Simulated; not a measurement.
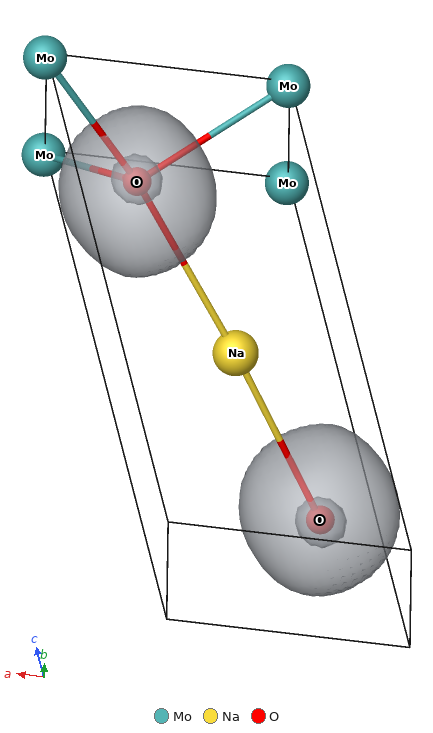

The picture shows: NaMoO₂. Isosurface of the electron localisation function at 0.6 (grey), seen at an oblique angle. Core shells and regions of very low density are left out. Sticks mark near contacts.

Space group P1; a structure from a database of computed crystals, not necessarily the ambient phase; changed on purpose from its base cell (atoms moved at random by about 0.05 A); not relaxed (largest force 1.2 eV/Å); computed pressure about −6 GPa in this cell.

Theory: Kohn-Sham DFT of a periodic cell, PBE, built-in PAW.

In a PAW calculation such maps are meaningful between the atoms, not at the nuclei.

> Where are the electrons localised?

The ELF exceeds this value in two regions wrapped around O (the valence shell of each), counted in one cell of 4 atoms. Regions shared between cells count once. Along the contacts the grid gives the following. Mo–O (2.10 Å): the ELF peaks at about 0.80 in the valence shell of O, 0.6 Å from its nucleus, and is about 0.15 at the midpoint: no shared electron pair shows on this line. Na–O (2.31 Å): the ELF peaks at about 0.85 in the valence shell of O, 0.6 Å from its nucleus, and is about 0.10 at the midpoint (no localised pair shows between them).

> Does the calculation make it a metal, or give it a gap?

It has no gap at the Fermi level in this calculation; for some compounds with open d or f shells that is a failure of the functional, or of the magnetic order tried, and not a property.

The PBE single point behind this (4 atoms in its input) took 29 s of wall time on 2 threads of Intel Xeon at 2.7 GHz, with a peak memory of 0.75 GiB. Command: `dft run input.yaml --threads 2 --pin off --max-ram 5120MiB --backend cpu --events-out ev --progress --plain --runs-dir out`. The host was shared, and the program was a development build.
